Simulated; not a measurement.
```
Ti O
1.0
     3.00807    0.00000    0.00000
    -1.50404    2.60507    0.00000
     0.00000    0.00000   14.65891
Ti O
3 6
Direct
  0.00000 0.00000 0.00000
  0.66667 0.33333 0.33333
  0.33333 0.66667 0.66667
  0.33333 0.66667 0.26832
  0.00000 0.00000 0.60165
  0.66667 0.33333 0.93499
  0.33333 0.66667 0.06501
  0.00000 0.00000 0.39835
  0.66667 0.33333 0.73168
```

Space group R-3m; a cell that goes back to a database of computed crystals (as listed there, or changed since), not necessarily the ambient phase; computed without spin polarisation; Hubbard U of 4 eV on Ti d only.

Method: DFT PBE+U+D3(BJ), scalar-relativistic, plane waves, PAW.

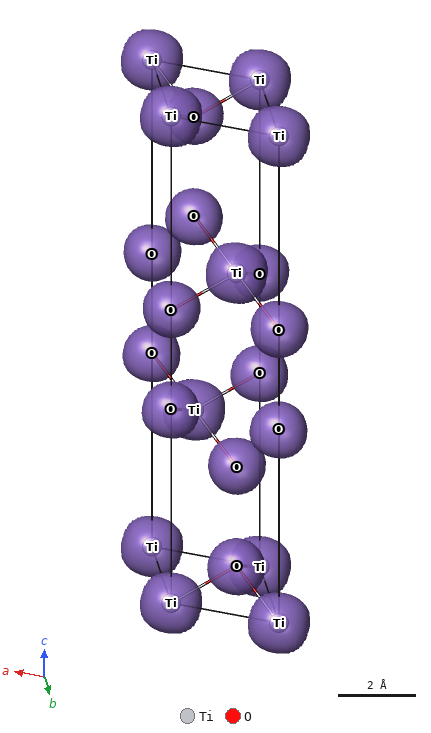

TiO2. Isosurface of the valence pseudo-density at 1 e/Å³ (purple), seen at an oblique angle. Sticks mark near contacts.

The density is the valence pseudo-density of a PAW calculation; it isn't the true density close to the nuclei.

### What does this surface tell about the bonding?

At this value the density breaks into separate islands; it holds about 70 % of the electrons treated as valence (semicore included). It bridges none of the near contacts. It is pinched off along the shortest Ti–O (1.98 Å) contacts. On the grid the lowest density along these lines, outside the cores, is 0.69 e/Å³ (Ti–O, 1.98 Å).

Run time: the PBE+U+D3(BJ) single point behind this (3 atoms in its input) took 7 s of wall time on 2 threads of Arm Neoverse V1, with a peak memory of 0.45 GiB. Command: `dft run input.yaml --threads 2 --pin off --max-ram 5120MiB --backend cpu --events-out ev --progress --plain --runs-dir out`. The host was shared, so the time is rough. The program was a development build.
